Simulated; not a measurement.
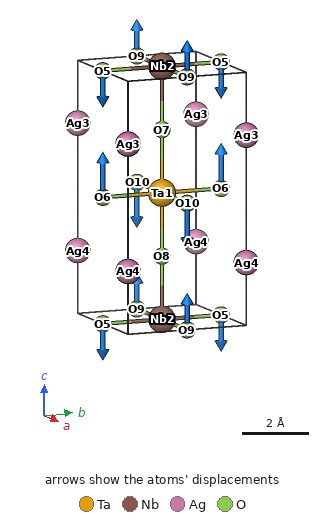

One vibrational mode of a crystal of TaNbAg2O6 at the zone centre. The blue arrows give the relative displacements of the atoms. Style: ball-and-stick. Shown: the cell of the calculation, slightly off an axis. Only the shorter bonds are drawn.

All numbers below come from DFT PBEsol, scalar-relativistic, plane waves, PAW.

Input file:
```yaml
crystal:
  lattice:
    - [3.9506020877, 0.0, 0.0]
    - [0.0, 3.9506020877, 0.0]
    - [0.0, 0.0, 7.9017537943]
  atoms:
    - { symbol: Ta, position: [0.5, 0.5, 0.5] }
    - { symbol: Nb, position: [0.5, 0.5, 0.0] }
    - { symbol: Ag, position: [0.0, 0.0, 0.7517024109] }
    - { symbol: Ag, position: [0.0, 0.0, 0.2482975891] }
    - { symbol: O, position: [0.5, 0.0, 0.0] }
    - { symbol: O, position: [0.5, 0.0, 0.5] }
    - { symbol: O, position: [0.5, 0.5, 0.7501891749] }
    - { symbol: O, position: [0.5, 0.5, 0.2498108251] }
    - { symbol: O, position: [0.0, 0.5, 0.0] }
    - { symbol: O, position: [0.0, 0.5, 0.5] }
basis:
  ecutwfc: 420
kpoints:
  mp_grid: { grid: [8, 8, 4] }
hamiltonian:
  xc: pbesol
scf:
  occupations: { method: gaussian, width: 0.05 }
output:
  eigenvalues: true
phonons:
  method: fd
  supercell: [1, 1, 1]
  amplitude: 0.02
  eigenvectors: true
  dielectric: false
```

Run as
```bash
dft run input.yaml --threads 2 --pin off --max-ram 5120MiB --backend cpu --events-out ev --progress --plain --runs-dir out
```

Frequencies are those without the non-analytic (LO–TO) term.

Give the symmetry, activity and frequency of this mode.

Answer. This is the B₂u mode at 155 cm⁻¹, optical level 11 of 18, counted from below (2 lower levels are imaginary, so the structure is unstable), silent by symmetry (neither infrared- nor Raman-active). The Ta and Nb and Ag and O (2h) atoms stay at rest; all motion is along c; atoms of one kind move against one another, with no net shift of any sublattice.

Time and hardware: the PBEsol phonon run behind this took 4.8 min of wall time on 2 threads of Arm Neoverse V1, with a peak memory of 1 GiB. The host was shared with other jobs. The program was a development build.
